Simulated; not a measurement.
## Band-structure calculation, with input and output: Ta2H

Ta2H (3 atoms in the cell), computed with DFT HSE06, scalar-relativistic, plane waves, PAW, no spin polarisation (unnamed code).

The structure derives from a Materials Project entry.

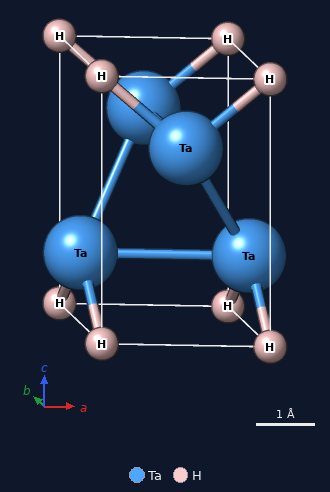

The structure as given in the input (ball-and-stick view of the cell of the calculation, seen slightly off an axis).

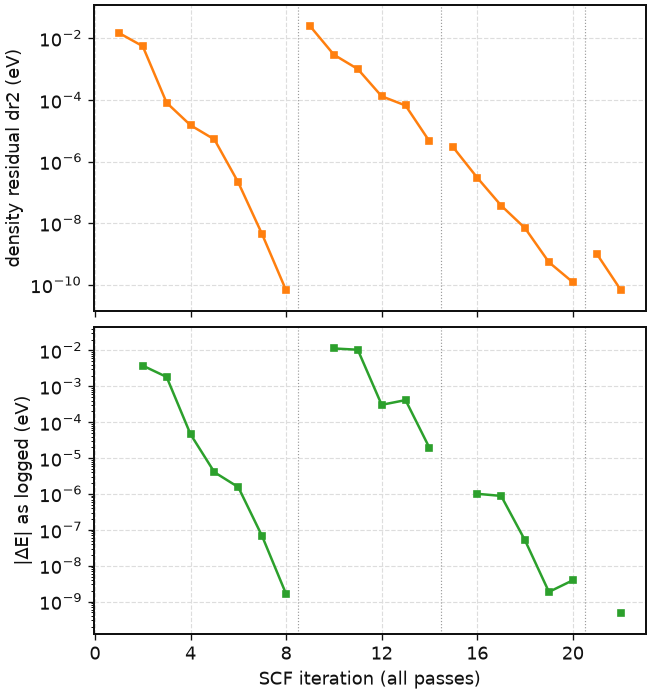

Convergence of the self-consistent field: density residual dr2 and size of the energy change against the SCF iteration. The run starts with a semilocal functional; after that each stretch between dotted lines is one SCF of the hybrid functional between two exact rebuilds of the exchange operator by the outer loop. Early passes are stopped at a loose threshold. The passes take 8, 6, 6 and 2 iterations.

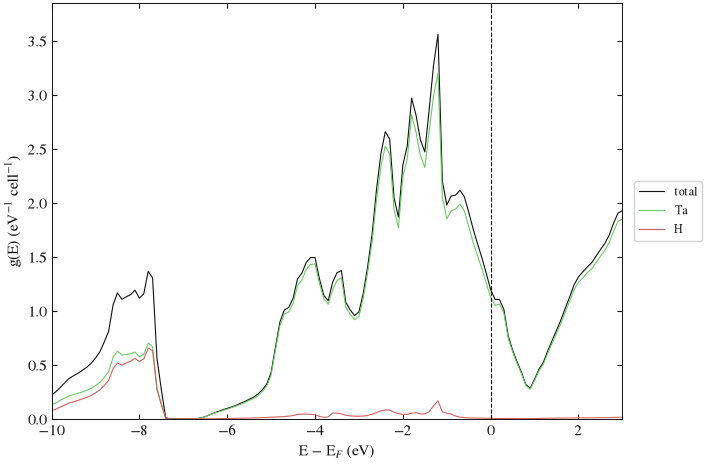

Density of states (projected on Löwdin-orthogonalised atomic shells), with energies from the Fermi level. There are states at the Fermi level: a metal at this level of theory.

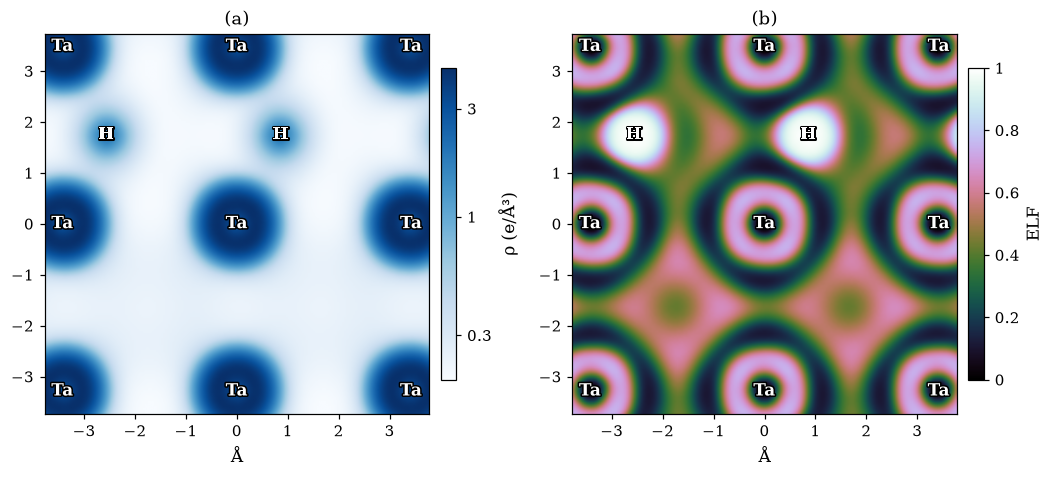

(a) valence electron density; (b) ELF on the (011) plane of the conventional cell. The section cuts through Ta and H sites. Ta–H (1.94 Å): ρ is about 0.71 e/Å³ halfway, with its minimum of 0.43 e/Å³ about 1.2 Å from Ta; the ELF climbs to about 1 towards the hydrogen. Away from the nuclei the density in this plane falls to 0.19 e/Å³ at its lowest.  The strong features right at Ta lie inside the PAW spheres (semicore, d or f shells) and say nothing about bonding. The plotted fields are those of the smooth pseudo-waves, so they aren't physical inside the PAW spheres.

The input and output of the run follow.

**Input file**
```yaml
crystal:
  lattice:
    - [1.7117573612, -2.3855173712, 0.0]
    - [1.7117573612, 2.3855173712, 0.0]
    - [0.0, 0.0, 4.7982381631]
  atoms:
    - { symbol: Ta, position: [0.0, 0.5, 0.2643246929] }
    - { symbol: Ta, position: [0.5, 0.0, 0.7356753071] }
    - { symbol: H, position: [0.0, 0.0, 0.0] }
basis:
  ecutwfc: 420
kpoints:
  mp_grid: { grid: [10, 10, 6] }
  band_path:
    path:
      - [[0.0, 0.0, 0.0], [-0.5, 0.5, 0.0], [-0.37872392, 0.62127608, 0.0]]
      - [[0.37872392, 0.37872392, 0.0], [0.0, 0.0, 0.0], [0.0, 0.0, 0.5], [0.37872392, 0.37872392, 0.5]]
      - [[-0.37872392, 0.62127608, 0.5], [-0.5, 0.5, 0.5], [-0.5, 0.5, 0.0]]
      - [[0.0, 0.0, 0.0], [0.0, 0.5, 0.0], [0.0, 0.5, 0.5], [0.0, 0.0, 0.5], [-0.5, 0.5, 0.5]]
    npoints: 4
hamiltonian:
  xc: hse06
scf:
  occupations: { method: gaussian, width: 0.1 }
output:
  forces: true
  stress: true
  eigenvalues: true
  populations: true
  dos: { projected: true, de: 0.02 }
  bader: false
  write_density: true
  write_potential: true
  elf: true
  volumetric_format: npy
```

Run as:
```bash
dft run input.yaml --threads 2 --pin off --max-ram 5120MiB --backend cpu --events-out ev --progress --plain --runs-dir out
```

**Output**
```
Warning: output.stress: scf.convergence.dr2_threshold = 1e-7 eV (the SCF's general default) is looser than the 3e-10 eV advised for a printed stress (1e-10 eV for each atom of the cell: 3). What an SCF threshold leaves in a stress goes as its square root, and in the free energy as the threshold itself, and one threshold admits the most on a small cell: of the crystals measured, under no hybrid functional and no lock of the moments, on runs that ended without the residual-converged pass, on stresses that held no estimate of that error, the worst erred by over 100 MPa in a component at 1e-7 eV an atom and by under 5 at 1e-10. Set scf.convergence.dr2_threshold to 3e-10 eV or tighter. The threshold is an SCF's pass mark: one that does not reach it within its budget of iterations ends unconverged, or closes short of it on a stop that the run arms, and scf.convergence.dr2_threshold's page says what that costs each kind of run
Warning: output.stress: scf.exx.energy_threshold = 1e-6 eV is looser than the 3e-8 eV advised for a stress under a hybrid functional (1e-8 eV for each atom of the cell: 3). Every SCF of the exchange loop can meet its threshold on dr2 while the loop round them stops early: no threshold on dr2 bounds what that leaves in the stress. Set scf.exx.energy_threshold to 3e-8 eV or tighter. The threshold is the loop's pass mark: a loop that does not reach it within its budget of cycles ends unconverged, and scf.exx.energy_threshold's page has the law
Engine: dft, aarch64-unknown-linux-gnu
Pseudopotentials: kind: paw
Pseudopotential: Ta, paw, valence charge 13, recommended cutoff 420 eV (normal), Ta.paw
Pseudopotential: H, paw, valence charge 1, recommended cutoff 420 eV (normal), H.paw
Functional definition: HSE06
  parameter a = 0.25
  parameter omega = 0.11/bohr
  exchange = pbe_x - a*pbe_x_sr(omega) + a*exact_x_sr(omega)
  correlation = pbe_c
Crystal: 3 atoms, lattice volume = 39.187 Å³
Basis set: ecut = 420 eV, 763 PW (Γ), exchange–correlation on 40×40×72 points (8 copies of the dense FFT grid, shifted against one another)
Bands: 18, of which v1, the nominal top of the filled ones, is band 14 counted from 1 (13 counted from 0)
Symmetry: 4 space group operations
Space group: C222 (ITA 21), of the structure as read, at distance tolerance 3.4e-5 Å
k-points: 124 of 600 (time reversal used)
Non-local potential: Ta, projectors of the file, l = 0: 3, l = 1: 2, l = 2: 2, l = 3: 1
Non-local potential: H, projectors of the file, l = 0: 2, l = 1: 1
PAW form: soft (Blöchl's): semilocal exchange-correlation on the pseudo side does not see the compensation charge
PAW frozen core: Ta, regenerated for the run's functional, and the local potential with it (the file was generated under x = pbe(κ = 0.804, μ = 0.2195149727645171), c = pbe(β = 0.06672455060314922))
PAW one-centre angular grid: Ta, 590 points (default); XC on 64 Gauss nodes
PAW one-centre angular grid: H, 110 points (default); XC on 64 Gauss nodes
Initial density: superposition of atomic densities (neutral atoms: chi_scale 0, normalization atom), corrected by the library's trained network
Initial wavefunctions: pseudopotential atomic-orbital guess
Functional: x = pbe(κ = 0.804, μ = 0.2195149727645171), c = pbe(β = 0.06672455060314922), warm-up for x = pbe(κ = 0.804, μ = 0.2195149727645171) + 0.25 (exact − pbe) at short range (hse, ω = 0.20786987370883472 Å⁻¹), c = pbe(β = 0.06672455060314922); HSE06 as pw.x's `hse` composes it (authors' and Libxc's form: `xc: wpbeh`)
SCF iter   1: F=—  HF=-19880.829141 eV  |F-HF|=—  |Δ(HF+E_count)|=         —  Δρ=5.86e-3  dr2=1.50e-2  ethr=1.77e-3  ⟨swp⟩=5.0  Hψ=8731  notcnv=0
preconditioner: auto → none  [metal: Δε(μ)=0.012 eV  Ē_g=5.878 eV  σ=0.100 eV  W_gap=0.06  n_scr=6 (ndim 8)  ℏωp=19.7 eV  f_vac=0.000  D(μ)=1.82/eV (n_scr^D=18)  sad-step TF]
SCF iter   2: F=—  HF=-19880.825349 eV  |F-HF|=—  |Δ(HF+E_count)|=   3.79e-3  Δρ=3.50e-3  dr2=5.56e-3  ethr=5.56e-5  ⟨swp⟩=2.2  Hψ=3952  notcnv=0
iter 3 solved again at ethr=3.08e-7 eV; its pass at ethr=2.06e-5 eV (dr2=8.31e-5 eV) is discarded
SCF iter   3: F=—  HF=-19880.823522 eV  |F-HF|=—  |Δ(HF+E_count)|=   1.83e-3  Δρ=5.19e-4  dr2=8.15e-5  ethr=3.08e-7  ⟨swp⟩=3.2  Hψ=10044  notcnv=0
SCF iter   4: F=—  HF=-19880.823475 eV  |F-HF|=—  |Δ(HF+E_count)|=   4.63e-5  Δρ=1.54e-4  dr2=1.52e-5  ethr=3.02e-7  ⟨swp⟩=3.0  Hψ=5628  notcnv=0
SCF iter   5: F=—  HF=-19880.823471 eV  |F-HF|=—  |Δ(HF+E_count)|=   4.04e-6  Δρ=7.25e-5  dr2=5.25e-6  ethr=5.64e-8  ⟨swp⟩=3.0  Hψ=4729  notcnv=0
SCF iter   6: F=—  HF=-19880.823470 eV  |F-HF|=—  |Δ(HF+E_count)|=   1.55e-6  Δρ=2.41e-5  dr2=2.11e-7  ethr=1.95e-8  ⟨swp⟩=3.0  Hψ=4514  notcnv=0
SCF iter   7: F=—  HF=-19880.823470 eV  |F-HF|=—  |Δ(HF+E_count)|=   6.60e-8  Δρ=3.96e-6  dr2=4.37e-9  ethr=7.80e-10  ⟨swp⟩=3.2  Hψ=5450  notcnv=0
SCF iter   8: F=-19880.823470 eV  HF=-19880.823470 eV  |F-HF|=0.00e0  |Δ(HF+E_count)|=   1.63e-9  Δρ=6.54e-7  dr2=6.71e-11  ethr=1.62e-11  ⟨swp⟩=3.1  Hψ=5508  notcnv=0
SCF 1 converged in 8 iterations: F = -19880.823470 eV  dr2 = 6.71e-11
  greatest PAW one-centre occupation: 0.998 electrons in one spin orbital (limit 2), on the Ta atom at site 1 (counted from 0), in its partial waves of l = 0
Initial density: handed on by an earlier stage of this run
Initial wavefunctions: those handed on with the density
Functional: x = pbe(κ = 0.804, μ = 0.2195149727645171) + 0.25 (exact − pbe) at short range (hse, ω = 0.20786987370883472 Å⁻¹), c = pbe(β = 0.06672455060314922); HSE06 as pw.x's `hse` composes it (authors' and Libxc's form: `xc: wpbeh`)
Exchange kernel: α = 0.2500, screened, ω = 0.2079 Å⁻¹, Wigner–Seitz truncation, v(0) = 1046.9272 eV·Å³, q-mesh 10×10×6, nearest image of the exchange supercell L = 28.79 Å, pair-density grid 15×15×20, without the augmentation charges, whose exchange is taken in its separable form by FFT convolution over the k-point mesh (sized by the pseudopotential files, 20×20×36 at the most), smooth part of the exact exchange by density-matrix convolution
Frozen-core exchange: fock
iter 1 solved again at ethr=7.28e-5 eV; its pass at ethr=1.00e-1 eV (dr2=1.97e-2 eV) is discarded
SCF iter   1: F=—  HF=-19882.049528 eV  |F-HF|=—  |Δ(HF+E_count)|=         —  Δρ=6.99e-3  dr2=2.51e-2  ethr=7.28e-5  ⟨swp⟩=4.1  Hψ=10445  notcnv=0
preconditioner: auto → none  [metal: Δε(μ)=0.018 eV  Ē_g=6.907 eV  σ=0.100 eV  W_gap=0.10  n_scr=6 (ndim 8)  ℏωp=19.7 eV  f_vac=0.000  D(μ)=1.08/eV (n_scr^D=2)]
SCF iter   2: F=—  HF=-19882.038170 eV  |F-HF|=—  |Δ(HF+E_count)|=   1.14e-2  Δρ=2.08e-3  dr2=2.94e-3  ethr=7.28e-5  ⟨swp⟩=3.0  Hψ=4715  notcnv=0
SCF iter   3: F=—  HF=-19882.048674 eV  |F-HF|=—  |Δ(HF+E_count)|=   1.05e-2  Δρ=1.60e-3  dr2=1.01e-3  ethr=4.30e-6  ⟨swp⟩=4.0  Hψ=5851  notcnv=0
SCF iter   4: F=—  HF=-19882.048368 eV  |F-HF|=—  |Δ(HF+E_count)|=   3.06e-4  Δρ=4.94e-4  dr2=1.32e-4  ethr=3.34e-6  ⟨swp⟩=3.0  Hψ=4679  notcnv=0
SCF iter   5: F=—  HF=-19882.048781 eV  |F-HF|=—  |Δ(HF+E_count)|=   4.14e-4  Δρ=3.94e-4  dr2=6.63e-5  ethr=2.38e-7  ⟨swp⟩=4.0  Hψ=6252  notcnv=0
SCF iter   6: F=-19882.048762 eV  HF=-19882.048762 eV  |F-HF|=4.06e-7  |Δ(HF+E_count)|=   1.93e-5  Δρ=2.56e-5  dr2=4.56e-6  ethr=2.26e-7  ⟨swp⟩=3.0  Hψ=4497  notcnv=0
SCF 2 stopped early in 6 iterations: F = -19882.048762 eV  dr2 = 4.56e-6
  Residual-converged pass: ⟨swp⟩=4.1  Hψ=6790  notcnv=0  max |occ|·‖R‖ = 6.6e-6 eV (tolerance 6.7e-6 eV)  dr2=4.53e-6  dr2_onsite=4.73e-9  max |Δocc| = 3.6e-8
  greatest PAW one-centre occupation: 0.997 electrons in one spin orbital (limit 2), on the Ta atom at site 1 (counted from 0), in its partial waves of l = 0
hybrid outer 1: dexx = +1.324e-2 eV, tail = 2.49e-5 eV
Exchange kernel: α = 0.2500, screened, ω = 0.2079 Å⁻¹, Wigner–Seitz truncation, v(0) = 1046.9272 eV·Å³, q-mesh 10×10×6, nearest image of the exchange supercell L = 28.79 Å, pair-density grid 15×15×20, without the augmentation charges, whose exchange is taken in its separable form by FFT convolution over the k-point mesh (sized by the pseudopotential files, 20×20×36 at the most), smooth part of the exact exchange by density-matrix convolution
Frozen-core exchange: fock
SCF iter   1: F=—  HF=-19882.048697 eV  |F-HF|=—  |Δ(HF+E_count)|=         —  Δρ=8.95e-5  dr2=2.88e-6  ethr=4.60e-7  ⟨swp⟩=5.2  Hψ=5941  notcnv=0
preconditioner: auto → none  [metal: Δε(μ)=0.050 eV  Ē_g=6.884 eV  σ=0.100 eV  W_gap=0.28  n_scr=6 (ndim 8)  ℏωp=19.7 eV  f_vac=0.000  D(μ)=1.02/eV (n_scr^D=2)]
SCF iter   2: F=—  HF=-19882.048696 eV  |F-HF|=—  |Δ(HF+E_count)|=   1.01e-6  Δρ=2.96e-5  dr2=3.02e-7  ethr=8.58e-9  ⟨swp⟩=3.0  Hψ=5263  notcnv=0
SCF iter   3: F=—  HF=-19882.048697 eV  |F-HF|=—  |Δ(HF+E_count)|=   8.83e-7  Δρ=1.10e-5  dr2=3.77e-8  ethr=5.12e-10  ⟨swp⟩=4.4  Hψ=5884  notcnv=0
SCF iter   4: F=—  HF=-19882.048697 eV  |F-HF|=—  |Δ(HF+E_count)|=   5.09e-8  Δρ=4.02e-6  dr2=6.97e-9  ethr=1.05e-10  ⟨swp⟩=4.3  Hψ=5750  notcnv=0  defer=11
SCF iter   5: F=—  HF=-19882.048697 eV  |F-HF|=—  |Δ(HF+E_count)|=   1.86e-9  Δρ=9.26e-7  dr2=5.47e-10  ethr=2.10e-11  ⟨swp⟩=3.0  Hψ=4695  notcnv=0
SCF iter   6: F=-19882.048697 eV  HF=-19882.048697 eV  |F-HF|=6.55e-11  |Δ(HF+E_count)|=   3.93e-9  Δρ=5.30e-7  dr2=1.23e-10  ethr=1.00e-12  ⟨swp⟩=4.3  Hψ=5389  notcnv=0
SCF 3 converged in 6 iterations: F = -19882.048697 eV  dr2 = 1.23e-10
  Residual-converged pass: ⟨swp⟩=3.0  Hψ=4781  notcnv=0  max |occ|·‖R‖ = 2.7e-7 eV (tolerance 2.7e-7 eV)  dr2=1.23e-10  dr2_onsite=1.81e-12  max |Δocc| = 1.2e-12
hybrid outer 2: dexx = +1.459e-6 eV, tail = 8.70e-9 eV, Δε = 4.19e-3 eV (about 8.31e-5 eV left of the loop's levels), ΔF = 1.44e-2 eV/Å (tail 1.27e-3)
Exchange kernel: α = 0.2500, screened, ω = 0.2079 Å⁻¹, Wigner–Seitz truncation, v(0) = 1046.9272 eV·Å³, q-mesh 10×10×6, nearest image of the exchange supercell L = 28.79 Å, pair-density grid 15×15×20, without the augmentation charges, whose exchange is taken in its separable form by FFT convolution over the k-point mesh (sized by the pseudopotential files, 20×20×36 at the most), smooth part of the exact exchange by density-matrix convolution
Frozen-core exchange: fock
SCF iter   1: F=—  HF=-19882.048697 eV  |F-HF|=—  |Δ(HF+E_count)|=         —  Δρ=2.47e-6  dr2=1.03e-9  ethr=1.61e-10  ⟨swp⟩=6.9  Hψ=7334  notcnv=0
preconditioner: auto → none  [metal: Δε(μ)=0.051 eV  Ē_g=6.884 eV  σ=0.100 eV  W_gap=0.28  n_scr=6 (ndim 8)  ℏωp=19.7 eV  f_vac=0.000  D(μ)=1.02/eV (n_scr^D=2)]
SCF iter   2: F=-19882.048697 eV  HF=-19882.048697 eV  |F-HF|=0.00e0  |Δ(HF+E_count)|=  4.87e-10  Δρ=7.87e-7  dr2=7.03e-11  ethr=3.53e-12  ⟨swp⟩=3.0  Hψ=5399  notcnv=0
SCF 4 converged in 2 iterations: F = -19882.048697 eV  dr2 = 7.03e-11
  Residual-converged pass: ⟨swp⟩=3.0  Hψ=4659  notcnv=0  max |occ|·‖R‖ = 2.6e-7 eV (tolerance 2.7e-7 eV)  dr2=7.06e-11  dr2_onsite=5.05e-12  max |Δocc| = 1.8e-12
hybrid outer 3: dexx = +3.214e-10 eV, tail = 1.58e-10 eV, Δε = 2.77e-5 eV (about 3.62e-6 eV left of the loop's levels), ΔF = 1.14e-4 eV/Å (tail 1.12e-4)
NSCF: frozen V_eff on 48 k-points
hybrid SCF converged: 3 outer / 14 inner (+8 warm-up), last move |dexx| = 3.21e-10 eV, tail = 1.58e-10 eV
Stability not checked: this state was not tested for a lower state beside it, because the functional holds exact exchange (a hybrid, or Hartree-Fock), whose exchange loop this test does not read (fock_operator; see scf.lower_state_search)
Free energy (F): -19882.048697 eV
Frozen-core exchange: fock
Harris-Foulkes:  -19882.048697 eV  (|F-HF|=0.00e0)
Internal energy: -19882.043613 eV  (E = F + TS)
E sigma→0 (E₀):  -19882.046155 eV
Entropy (-TS):   -0.005084 eV (-1.695 meV/atom)
Fermi energy:    17.446389 eV
--- Per-component energies (eV) ---
  E_band       = -285.824335
  E_kinetic    = 742.012332
  E_local      = -1152.467906  (includes V_loc(G=0)·N_el)
  E_nonlocal   = 33.951107
  E_hartree    = 393.872435
  E_xc         = -356.090168
  E_vxc        = -333.780475  (∫ρ·V_xc dr)
  E_exx        = -73.532029  (= α·E_x^exact, valence–valence)
  E_paw        = -16809.862185  (= ΣΔE_a)
  E_vpaw       = -216.219144  (= ΣTr[D̂ρ^β])
  E_aug_tail   = -0.001055  (compensation charges beyond the density's cutoff)
  E_ewald      = -2653.220171
  E_core_change = -6.705971  (= ΣΔE_core)
  E_smearing   = -0.005084  (= −TS)
  E_closure    = 0.000000  (closes the sum)
  Σ components = -19882.048697   (vs F -19882.048697, Δ=0.00e0)
--- Forces (eV/Å), atoms counted from 1 ---
  atom   1  Ta    -0.00000000     0.00000000    -0.01987876
  atom   2  Ta    -0.00000000     0.00000000     0.01987876
  atom   3  H      0.00000000     0.00000000     0.00000000
  max |Σ_I F_I| component: 6.94e-18 eV/Å
--- Stress (GPa, compression-positive) ---
       -1.224900       0.000000       0.000000
        0.000000      -3.437405       0.000000
        0.000000       0.000000      -4.132981
  P = ⅓ Tr σ = -2.9318 GPa (-29.318 kbar)
--- Band table (eV; the first three rows and the last of 124) ---
  k-point 0: bands = ["-53.7434", "-53.6359", "-19.4695", "-18.6676", "-18.3576", "-18.3561", "-18.3280", "-18.2874", "6.4377", "12.3500", "13.8032", "16.3747", "17.9513", "17.9605", "18.5105", "21.2614", "21.6528", "21.8093"]
  k-point 1: bands = ["-53.7374", "-53.6420", "-19.4029", "-18.6483", "-18.4332", "-18.3651", "-18.3283", "-18.3002", "6.6950", "12.0445", "14.0278", "16.1470", "17.7142", "18.2532", "18.4664", "21.2645", "21.4643", "21.7266"]
  k-point 2: bands = ["-53.7222", "-53.6575", "-19.2220", "-18.6348", "-18.5989", "-18.3989", "-18.3294", "-18.3175", "7.3420", "11.2406", "14.5731", "16.0065", "17.0577", "18.1889", "19.1265", "21.0705", "21.3015", "21.5788"]
  k-point 123: bands = ["-53.6179", "-53.5857", "-19.2957", "-19.2185", "-18.9403", "-18.8328", "-18.7929", "-18.6370", "10.0386", "13.9846", "14.0377", "14.9922", "17.7757", "17.8258", "18.4416", "19.3413", "23.9623", "24.5655"]
--- Löwdin populations: 3 sites ---
  site symbol       q [e]
     0     Ta     12.7785
     1     Ta     12.7785
     2      H      1.1753
  spilling = 0.009916 (of n_electrons = 27.000000)
```

**File populations.tsv**
```
# site	symbol	l	j	q
# orbitals = lowdin
# n_electrons = 27.000000
# spilling = 0.009916
0	Ta	0_5S	-	1.955768
0	Ta	0_6S	-	0.786184
0	Ta	1_5P	-	5.985164
0	Ta	2_5D	-	4.051378
1	Ta	0_5S	-	1.955768
1	Ta	0_6S	-	0.786184
1	Ta	1_5P	-	5.985164
1	Ta	2_5D	-	4.051378
2	H	0_1S	-	1.175293
```

**Summary**

- outcome: converged
- space group (tolerance 0.01 Å): C222 (21)
- electrons treated: 27
- free energy: −19882.0487 eV
- Fermi energy: 17.446 eV
- gap on the k-point mesh: none (metallic)
- pressure: −2.93 GPa
- largest force (length of the vector): 0.020 eV/Å
- hardware: 2 threads of Arm Neoverse V1, 24 GiB of memory available, shared host
- wall time: 13 min (CPU time 26 min)
- peak memory: 3.2 GiB

**Notes**

The program warns: the exchange loop's threshold is looser than advised for the stress; the SCF threshold is looser than advised for the printed stress. Spin–orbit coupling is left out, which matters for Ta.
